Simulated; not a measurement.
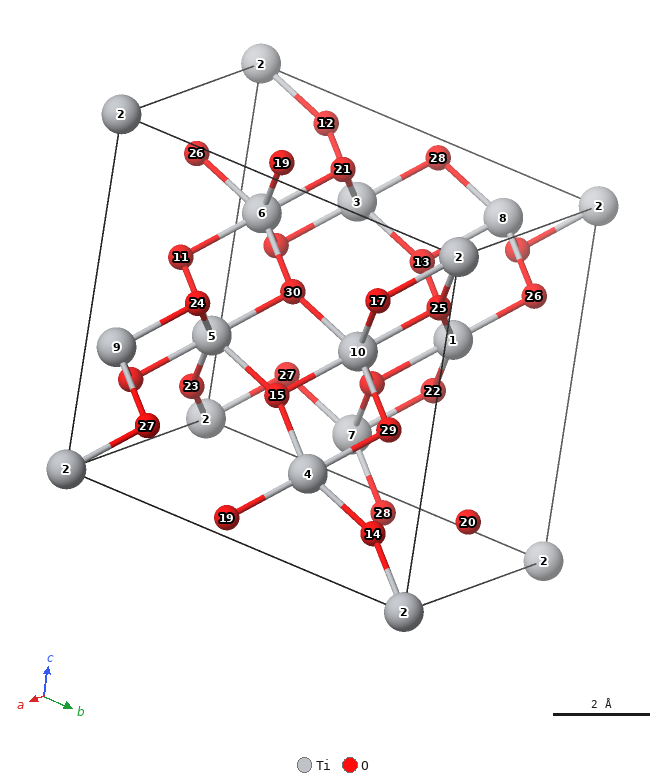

*The structure (ball-and-stick view of the cell of the calculation, seen slightly off an axis; atoms are numbered from 1 in the order of the input).*

Near neighbours in the crystal (not all of them lie inside the picture): Ti has 6 O at 1.95 to 2.00 Å; O has 3 Ti at 1.95 to 2.00 Å.

# Single-point calculation of TiO2

TiO2 (I4₁/amd, 30 atoms in the cell), computed with DFT PBE, scalar-relativistic, plane waves, PAW, no spin polarisation.

The structure derives from a Materials Project entry. It belongs to a series of runs on one base structure; here: the perfect crystal in a cell of 30 atoms. Figures and captions count atoms from 1; the log counts them from 0 in places.

The input
```yaml
crystal:
  lattice:
    - [-1.8995999942, -5.6987999826, 4.8488731938]
    - [-5.6987999826, 1.8995999942, -4.8488731938]
    - [5.6987999826, -1.8995999942, -4.8488731938]
  atoms:
    - { symbol: Ti, position: [0.4, 0.8, 0.6] }
    - { symbol: Ti, position: [0.0, 0.0, 0.0] }
    - { symbol: Ti, position: [0.2, 0.4, 0.8] }
    - { symbol: Ti, position: [0.8, 0.6, 0.2] }
    - { symbol: Ti, position: [0.6, 0.2, 0.4] }
    - { symbol: Ti, position: [0.5, 0.25, 0.75] }
    - { symbol: Ti, position: [0.1, 0.45, 0.15] }
    - { symbol: Ti, position: [0.3, 0.85, 0.95] }
    - { symbol: Ti, position: [0.9, 0.05, 0.35] }
    - { symbol: Ti, position: [0.7, 0.65, 0.55] }
    - { symbol: O, position: [0.5, 0.0435185418, 0.5435185418] }
    - { symbol: O, position: [0.1, 0.2435185418, 0.9435185418] }
    - { symbol: O, position: [0.3, 0.6435185418, 0.7435185418] }
    - { symbol: O, position: [0.9, 0.8435185418, 0.1435185418] }
    - { symbol: O, position: [0.7, 0.4435185418, 0.3435185418] }
    - { symbol: O, position: [0.4, 0.5935185418, 0.3935185418] }
    - { symbol: O, position: [1.0, 0.7935185418, 0.7935185418] }
    - { symbol: O, position: [0.2, 0.1935185418, 0.5935185418] }
    - { symbol: O, position: [0.8, 0.3935185418, 0.9935185418] }
    - { symbol: O, position: [0.6, 0.9935185418, 0.1935185418] }
    - { symbol: O, position: [0.5, 0.4564814582, 0.9564814582] }
    - { symbol: O, position: [0.1, 0.6564814582, 0.3564814582] }
    - { symbol: O, position: [0.3, 0.0564814582, 0.1564814582] }
    - { symbol: O, position: [0.9, 0.2564814582, 0.5564814582] }
    - { symbol: O, position: [0.7, 0.8564814582, 0.7564814582] }
    - { symbol: O, position: [0.4, 0.0064814582, 0.8064814582] }
    - { symbol: O, position: [1.0, 0.2064814582, 0.2064814582] }
    - { symbol: O, position: [0.2, 0.6064814582, 0.0064814582] }
    - { symbol: O, position: [0.8, 0.8064814582, 0.4064814582] }
    - { symbol: O, position: [0.6, 0.4064814582, 0.6064814582] }
basis:
  ecutwfc: 420
  xc_grid: 2
kpoints:
  mp_grid: { grid: [2, 2, 2], shift: [0.5, 0.5, 0.5] }
hamiltonian:
  xc: pbe
scf:
  occupations: { method: gaussian, width: 0.02 }
output:
  forces: true
  stress: true
  eigenvalues: true
  write_density: true
  write_potential: true
  elf: true
  volumetric_format: npy
```

Run as:
```bash
dft run input.yaml --threads 8 --pin off --max-ram 16384MiB --backend cpu --events-out ev --progress --plain --runs-dir out
```

Log
```
Engine: dft, aarch64-unknown-linux-gnu
Pseudopotentials: kind: paw
Pseudopotential: Ti, paw, valence charge 12, recommended cutoff 420 eV (normal), Ti.paw
Pseudopotential: O, paw, valence charge 6, recommended cutoff 420 eV (normal), O.paw
Functional definition: PBE
  parameter kappa = 0.804
  parameter beta = 0.06672455060314922
  exchange = pbe_x(kappa = kappa, mu = beta*pi^2/3)
  correlation = pbe_c(beta = beta)
Crystal: 30 atoms, lattice volume = 349.941 Å³
Basis set: ecut = 420 eV, 6805 PW (Γ), exchange–correlation on 108×108×108 points (8 copies of the dense FFT grid, shifted against one another)
Bands: 150, of which v1, the nominal top of the filled ones, is band 120 counted from 1 (119 counted from 0)
Symmetry: 40 space group operations
Space group: I41/amd (ITA 141), of the structure as read, at distance tolerance 7.0e-5 Å
k-points: 3 of 8
Non-local potential: Ti, projectors of the file, l = 0: 3, l = 1: 2, l = 2: 3, l = 3: 1
Non-local potential: O, projectors of the file, l = 0: 2, l = 1: 2, l = 2: 1
PAW form: soft (Blöchl's): semilocal exchange-correlation on the pseudo side does not see the compensation charge
PAW one-centre angular grid: Ti, 590 points (default); XC on 64 Gauss nodes
PAW one-centre angular grid: O, 110 points (default); XC on 64 Gauss nodes
Initial density: superposition of atomic densities (neutral atoms: chi_scale 0, normalization atom), corrected by the library's trained network
Initial wavefunctions: pseudopotential atomic-orbital guess
Functional: x = pbe(κ = 0.804, μ = 0.2195149727645171), c = pbe(β = 0.06672455060314922)
SCF iter   1: F=—  HF=-36387.476735 eV  |F-HF|=—  |Δ(HF+E_count)|=         —  Δρ=3.28e-3  dr2=1.19e-2  ethr=1.77e-3  ⟨swp⟩=4.7  Hψ=1630  notcnv=0  defer=16
preconditioner: auto → Resta (q_TF=auto, 2.562 Å⁻¹)  ε∞=8.0  [insulator: Δε(μ)=2.326 eV  Ē_g=9.506 eV  σ=0.020 eV  W_gap=1.00  n_scr=102 (ndim 8)  ℏωp=25.1 eV  f_vac=0.108  D(μ)=0.00/eV (n_scr^D=0)  ε∞_Penn≈8.0]
SCF iter   2: F=—  HF=-36387.483488 eV  |F-HF|=—  |Δ(HF+E_count)|=   6.75e-3  Δρ=1.78e-3  dr2=3.67e-3  ethr=4.97e-6  ⟨swp⟩=2.3  Hψ=728  notcnv=0  defer=69
SCF iter   3: F=—  HF=-36387.486287 eV  |F-HF|=—  |Δ(HF+E_count)|=   2.80e-3  Δρ=8.84e-4  dr2=1.44e-3  ethr=1.53e-6  ⟨swp⟩=2.0  Hψ=597  notcnv=0  defer=69
SCF iter   4: F=—  HF=-36387.487135 eV  |F-HF|=—  |Δ(HF+E_count)|=   8.48e-4  Δρ=1.42e-4  dr2=5.37e-5  ethr=6.00e-7  ⟨swp⟩=2.0  Hψ=555  notcnv=0  defer=69
SCF iter   5: F=—  HF=-36387.486919 eV  |F-HF|=—  |Δ(HF+E_count)|=   2.16e-4  Δρ=5.33e-5  dr2=7.61e-6  ethr=2.24e-8  ⟨swp⟩=2.0  Hψ=617  notcnv=0  defer=69
SCF iter   6: F=—  HF=-36387.486924 eV  |F-HF|=—  |Δ(HF+E_count)|=   5.01e-6  Δρ=1.35e-5  dr2=4.50e-7  ethr=3.17e-9  ⟨swp⟩=2.0  Hψ=601  notcnv=0  defer=69
SCF iter   7: F=-36387.486926 eV  HF=-36387.486926 eV  |F-HF|=2.99e-8  |Δ(HF+E_count)|=   1.11e-6  Δρ=3.18e-6  dr2=2.42e-8  ethr=4.17e-11  ⟨swp⟩=13.0  Hψ=3029  notcnv=0
SCF 1 converged in 7 iterations: F = -36387.486926 eV  dr2 = 2.42e-8
  greatest PAW one-centre occupation: 0.999 electrons in one spin orbital (limit 2), on the Ti atom at site 9 (counted from 0), in its partial waves of l = 0
```

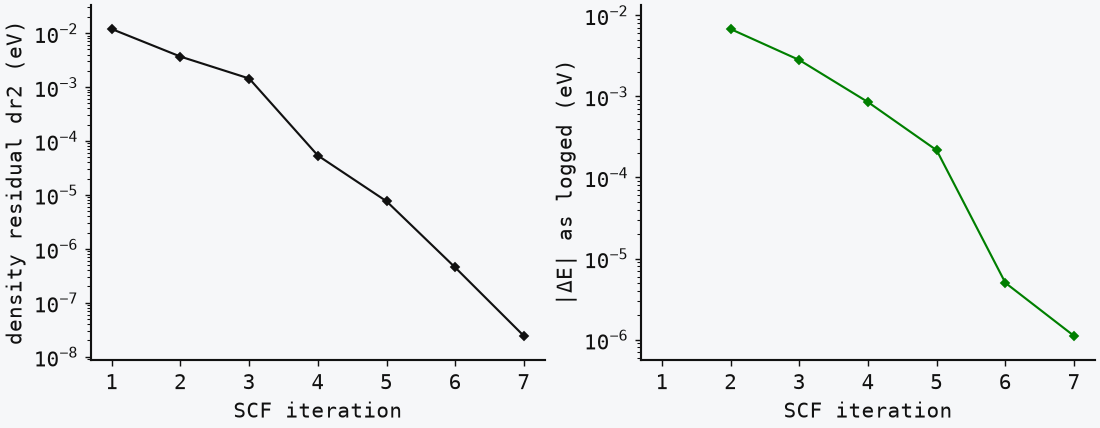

*Convergence of the self-consistent field: density residual dr2 and size of the energy change against the SCF iteration.*

The residual falls at every step.

```
SCF converged after 7 iterations
Free energy (F): -36387.486926 eV
Harris-Foulkes:  -36387.486926 eV  (|F-HF|=2.99e-8)
Internal energy: -36387.486926 eV  (E = F + TS)
E sigma→0 (E₀):  -36387.486926 eV
Fermi energy:    8.031123 eV
--- Per-component energies (eV) ---
  E_band       = -2356.417004
  E_kinetic    = 6224.373531
  E_local      = -18080.331914  (includes V_loc(G=0)·N_el)
  E_nonlocal   = 981.822005
  E_hartree    = 7005.214167
  E_xc         = -2460.519393
  E_vxc        = -3115.629129  (∫ρ·V_xc dr)
  E_paw        = -13608.655056  (= ΣΔE_a)
  E_vpaw       = -2377.134833  (= ΣTr[D̂ρ^β])
  E_aug_tail   = 0.050776  (compensation charges beyond the density's cutoff)
  E_ewald      = -16449.441041
  E_smearing   = -0.000000  (= −TS)
  E_closure    = -0.000000  (closes the sum)
  Σ components = -36387.486926   (vs F -36387.486926, Δ=0.00e0)
--- Forces (eV/Å), atoms counted from 1 ---
  atom   1  Ti    -0.00000000     0.00000000    -0.00000000
  atom   2  Ti    -0.00000000     0.00000000    -0.00000000
  atom   3  Ti    -0.00000000     0.00000000    -0.00000000
  atom   4  Ti    -0.00000000     0.00000000    -0.00000000
  atom   5  Ti    -0.00000000    -0.00000000    -0.00000000
  atom   6  Ti     0.00000000     0.00000000     0.00000000
  atom   7  Ti    -0.00000000     0.00000000     0.00000000
  atom   8  Ti    -0.00000000     0.00000000     0.00000000
  atom   9  Ti    -0.00000000     0.00000000     0.00000000
  atom  10  Ti     0.00000000     0.00000000    -0.00000000
  atom  11  O     -0.00000000    -0.00000000    -0.00170585
  atom  12  O     -0.00000000    -0.00000000    -0.00170585
  atom  13  O      0.00000000    -0.00000000    -0.00170585
  atom  14  O     -0.00000000     0.00000000    -0.00170585
  atom  15  O     -0.00000000    -0.00000000    -0.00170585
  atom  16  O      0.00000000     0.00000000    -0.00170585
  atom  17  O      0.00000000     0.00000000    -0.00170585
  atom  18  O      0.00000000    -0.00000000    -0.00170585
  atom  19  O      0.00000000     0.00000000    -0.00170585
  atom  20  O      0.00000000     0.00000000    -0.00170585
  atom  21  O     -0.00000000    -0.00000000     0.00170585
  atom  22  O     -0.00000000    -0.00000000     0.00170585
  atom  23  O     -0.00000000    -0.00000000     0.00170585
  atom  24  O     -0.00000000    -0.00000000     0.00170585
  atom  25  O     -0.00000000     0.00000000     0.00170585
  atom  26  O     -0.00000000     0.00000000     0.00170585
  atom  27  O     -0.00000000     0.00000000     0.00170585
  atom  28  O      0.00000000     0.00000000     0.00170585
  atom  29  O      0.00000000     0.00000000     0.00170585
  atom  30  O     -0.00000000     0.00000000     0.00170585
  max |Σ_I F_I| component: 4.34e-19 eV/Å
--- Stress (GPa, compression-positive) ---
        0.007605       0.000000      -0.000000
       -0.000000       0.007605      -0.000000
       -0.000000      -0.000000       0.040276
  P = ⅓ Tr σ = 0.0185 GPa (0.185 kbar)
--- Band table (eV) ---
  k-point 0: bands = ["-49.4181", "-49.4181", "-49.4181", "-49.4181", "-49.4012", "-49.4012", "-49.3891", "-49.3891", "-49.3891", "-49.3891", "-25.8331", "-25.8331", "-25.8331", "-25.8331", "-25.8326", "-25.8326", "-25.7428", "-25.7428", "-25.7428", "-25.7428", "-25.7005", "-25.7005", "-25.6715", "-25.6715", "-25.6715", "-25.6715", "-25.6222", "-25.6222", "-25.6222", "-25.6222", "-25.5799", "-25.5799", "-25.5799", "-25.5799", "-25.5508", "-25.5508", "-25.5424", "-25.5424", "-25.5424", "-25.5424", "-10.1028", "-10.1028", "-10.1028", "-10.1028", "-9.3978", "-9.3978", "-9.3978", "-9.3978", "-9.3478", "-9.3478", "-9.3478", "-9.3478", "-9.2608", "-9.2608", "-9.0630", "-9.0630", "-9.0630", "-9.0630", "-8.9542", "-8.9542", "2.4453", "2.4453", "2.4453", "2.4453", "2.7719", "2.7719", "2.8134", "2.8134", "3.0926", "3.0926", "3.0926", "3.0926", "3.2921", "3.2921", "3.3231", "3.3231", "3.3231", "3.3231", "3.5274", "3.5274", "3.5274", "3.5274", "4.1109", "4.1109", "4.1825", "4.1825", "4.1825", "4.1825", "4.5565", "4.5565", "4.5565", "4.5565", "4.9802", "4.9802", "4.9802", "4.9802", "5.3988", "5.3988", "5.3988", "5.3988", "5.4246", "5.4246", "5.5616", "5.5616", "5.5616", "5.5616", "5.9801", "5.9801", "5.9801", "5.9801", "6.3219", "6.3219", "6.3219", "6.3219", "6.5273", "6.5273", "6.5273", "6.5273", "6.7308", "6.7308", "9.9359", "9.9359", "9.9359", "9.9359", "10.1780", "10.1780", "10.1780", "10.1780", "10.3774", "10.3774", "10.3774", "10.3774", "10.4299", "10.4299", "10.4673", "10.4673", "10.5960", "10.5960", "10.5960", "10.5960", "10.6867", "10.6867", "10.6867", "10.6867", "11.1616", "11.1616", "11.1616", "11.1616", "11.7558", "11.7558"]
  k-point 1: bands = ["-49.4269", "-49.4160", "-49.4136", "-49.4060", "-49.4057", "-49.4024", "-49.3984", "-49.3904", "-49.3902", "-49.3814", "-25.8680", "-25.8566", "-25.8503", "-25.8260", "-25.7985", "-25.7798", "-25.7587", "-25.7568", "-25.7300", "-25.6962", "-25.6958", "-25.6906", "-25.6797", "-25.6705", "-25.6682", "-25.6633", "-25.6620", "-25.6526", "-25.6422", "-25.6155", "-25.5916", "-25.5796", "-25.5785", "-25.5720", "-25.5682", "-25.5640", "-25.5478", "-25.5360", "-25.5242", "-25.5117", "-10.3663", "-10.0561", "-9.9476", "-9.7920", "-9.7155", "-9.5553", "-9.4407", "-9.3911", "-9.3434", "-9.3128", "-9.3128", "-9.2327", "-9.1832", "-9.1195", "-9.1126", "-9.0924", "-9.0725", "-9.0503", "-9.0311", "-8.9497", "2.3877", "2.4252", "2.4688", "2.6315", "2.6449", "2.6712", "2.7153", "2.8490", "2.8949", "3.0627", "3.0639", "3.0715", "3.2463", "3.3093", "3.3241", "3.4417", "3.4558", "3.4634", "3.5680", "3.6425", "3.6754", "3.9513", "3.9689", "4.0457", "4.0462", "4.2617", "4.2640", "4.3271", "4.4127", "4.4396", "4.5449", "4.5999", "4.7199", "4.8936", "4.9387", "4.9734", "5.0434", "5.0623", "5.1600", "5.1682", "5.5230", "5.6360", "5.6716", "5.6948", "5.8349", "5.8785", "5.9011", "5.9504", "6.0171", "6.1311", "6.1391", "6.2086", "6.2755", "6.3931", "6.4038", "6.4375", "6.6875", "6.7114", "6.7995", "6.8718", "9.7716", "9.8882", "9.9384", "9.9604", "10.0210", "10.0853", "10.1331", "10.2160", "10.2397", "10.3188", "10.3232", "10.4002", "10.4118", "10.4571", "10.4677", "10.4832", "10.5518", "10.5625", "10.5855", "10.5909", "10.6904", "10.7227", "11.0022", "11.0116", "11.2841", "11.2877", "11.3055", "11.3514", "11.4187", "11.5283"]
  k-point 2: bands = ["-49.4233", "-49.4138", "-49.4138", "-49.4138", "-49.4138", "-49.3914", "-49.3914", "-49.3914", "-49.3914", "-49.3867", "-25.8401", "-25.8401", "-25.8401", "-25.8401", "-25.8201", "-25.7750", "-25.7750", "-25.7750", "-25.7750", "-25.6874", "-25.6874", "-25.6874", "-25.6874", "-25.6664", "-25.6664", "-25.6469", "-25.6469", "-25.6469", "-25.6469", "-25.5813", "-25.5813", "-25.5756", "-25.5756", "-25.5756", "-25.5756", "-25.5690", "-25.5375", "-25.5375", "-25.5375", "-25.5375", "-10.4199", "-9.8607", "-9.8607", "-9.8607", "-9.8607", "-9.6664", "-9.4850", "-9.2633", "-9.2633", "-9.2633", "-9.2633", "-9.1885", "-9.1885", "-9.1885", "-9.1885", "-9.1868", "-9.0175", "-9.0175", "-9.0175", "-9.0175", "2.4392", "2.4392", "2.4392", "2.4392", "2.7664", "2.7664", "2.7664", "2.7664", "3.2342", "3.2342", "3.2434", "3.2482", "3.2482", "3.2482", "3.2482", "3.4048", "3.4224", "3.4224", "3.4224", "3.4224", "3.6803", "3.6803", "3.6803", "3.6803", "4.1617", "4.1617", "4.1617", "4.1617", "4.5876", "4.5876", "4.5876", "4.5876", "4.9944", "4.9944", "5.0641", "5.0641", "5.0641", "5.0641", "5.3280", "5.3280", "5.3280", "5.3280", "5.3884", "5.8920", "5.9184", "5.9184", "5.9393", "5.9393", "5.9393", "5.9393", "6.3804", "6.3804", "6.3804", "6.3804", "6.6110", "6.6110", "6.6110", "6.6110", "6.7617", "6.7617", "9.1903", "9.6623", "10.0044", "10.0044", "10.0044", "10.0044", "10.1373", "10.1373", "10.1373", "10.1373", "10.4741", "10.4741", "10.4741", "10.4741", "10.5867", "10.5867", "10.5867", "10.5867", "10.7525", "10.7525", "11.1228", "11.1228", "11.1228", "11.1228", "11.1666", "11.1666", "11.2626", "11.2626", "11.2626", "11.2626"]
```

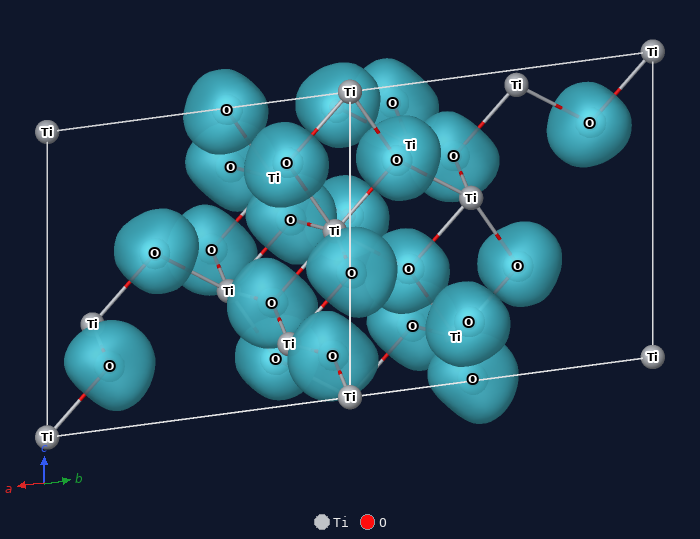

*Isosurface of the electron localisation function at 0.65 (cyan), seen along [110]. Core shells and regions of very low density are left out. Sticks mark near contacts. The outline is the calculation cell.*

Along the contacts the grid gives the following. Ti–O (1.95 Å): the ELF is about 0.20 at the midpoint. Ti–O (2.00 Å): the ELF is about 0.20 at the midpoint. The plotted fields are those of the smooth pseudo-waves, so they aren't physical inside the PAW spheres.

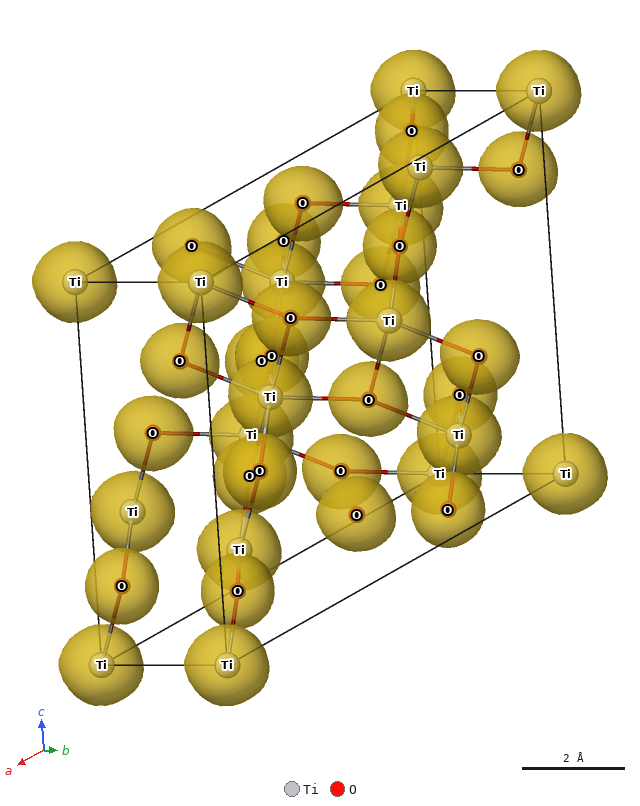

*Isosurface of the valence pseudo-density at 1 e/Å³ (yellow), seen at an oblique angle. Sticks mark near contacts. The outline is the calculation cell.*

At this value the density breaks into separate islands; it holds about 70 % of the electrons treated as valence (semicore included). It is pinched off along the Ti–O (1.95 Å) and Ti–O (2.00 Å) contacts. On the grid the lowest density along these lines, outside the cores, is 0.72 e/Å³ (Ti–O, 1.95 Å) and 0.64 e/Å³ (Ti–O, 2.00 Å).

Results in brief

- outcome: converged
- space group (tolerance 0.01 Å): I4₁/amd (141)
- electrons treated: 240
- free energy: −36387.4869 eV
- Fermi energy: 8.031 eV
- gap on the k-point mesh: 2.32 eV
- pressure: 0.02 GPa
- largest force (length of the vector): 0.002 eV/Å
- hardware: 8 threads of Arm Neoverse V2, 24 GiB of memory available, shared host
- wall time: 2.9 s (CPU time 18 s)
- peak memory: 1 GiB
